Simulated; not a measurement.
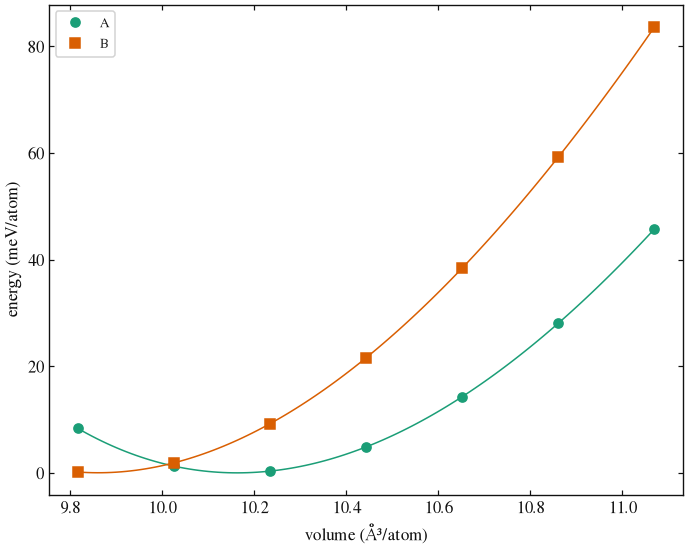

The figure compares two calculations of the energy against volume, each curve from its own zero. The first is for NiO₂, space group P-3m1 (No. 164).

The cell holds 3 atoms.

Computed with an electronic-structure code: plane-wave DFT, collinear spins; energies at scaled volumes of the given cell, shape and fractions fixed, counted from the fit's minimum, third-order Birch-Murnaghan fit. Level: LDA, collinear spin.

k mesh 11×11×6; occupations Fermi–Dirac; smearing width 0.05 eV; potentials built-in PAW; wave cutoff 420 eV; density cutoff 1680 eV.

In the second, the level changes from LDA to r2SCAN. The second calculation uses wave cutoff 500.0 eV.

Question: Which of A and B is the second calculation, and what did the change do?

Answer: A. The equilibrium volume rises from 9.86 to 10.16 Å³/atom (+3.0 %) and the bulk modulus falls from 223 to 212 GPa (−4.9 %).

For LDA, limits of the calculation: the atomic fractions, and in a volume scan the shape, are frozen while scaling, which makes layered, chain and framework solids too stiff.

For r2SCAN, limits of the calculation: state may lie high; the atomic fractions, and in a volume scan the shape, are frozen while scaling, which makes layered, chain and framework solids too stiff.

V0 and the bulk modulus come from third-order Birch–Murnaghan fits.

Wall times with 3 atoms in the input: LDA single point (7 runs), 3.1 to 4.6 s each; r2SCAN single point (7 runs), 11 to 13 s each; LDA equation of state, 27 s; r2SCAN equation of state, 84 s. They ran on 2 threads of Arm Neoverse V2. Each time covers all that its run computed. The hosts were shared with other jobs. The program was a development build.
